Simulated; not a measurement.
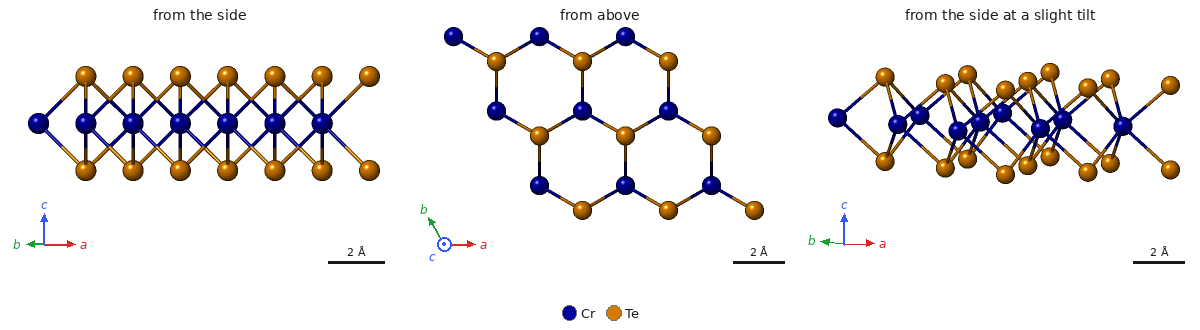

A ball-and-stick picture of a periodic sheet, seen from the side, from above and from the side at a slight tilt. The surface normal points up in side views; the vacuum is left out. 3×3 cells are drawn in the plane, with atoms at the edges repeated.

The cell holds 1 Cr, 2 Te.

### Name the terminations.

The top face ends in Te, the bottom face in Te. The two faces are alike.

### What is the thickness of the slab?

About 3.4 Å from the lowest to the highest atom.

### Name the atomic layers in order from the top face down.

Three planes: Te / Cr / Te.

### How is it built?

The coordination shell of Cr holds six Te in a trigonal prismatic arrangement at about 2.6 Å. About every Te there are three Cr in a trigonal pyramidal arrangement at about 2.6 Å. The bonds build CrTe2 layers parallel to the surface.

It goes back to a structure listed in the Materials Project, with elements exchanged, so it need not be a known form of the compound. The geometry is the end of a relaxation with the program, DFT PBEsol, scalar-relativistic, plane waves, PAW.

Time and hardware: a run of the PBEsol cell relaxation behind this (3 atoms in its input) took 37 s (wall time) on one thread of Arm Neoverse V2, with a peak memory of 0.47 GiB. The host was shared, so the time is rough. The program was a development build.
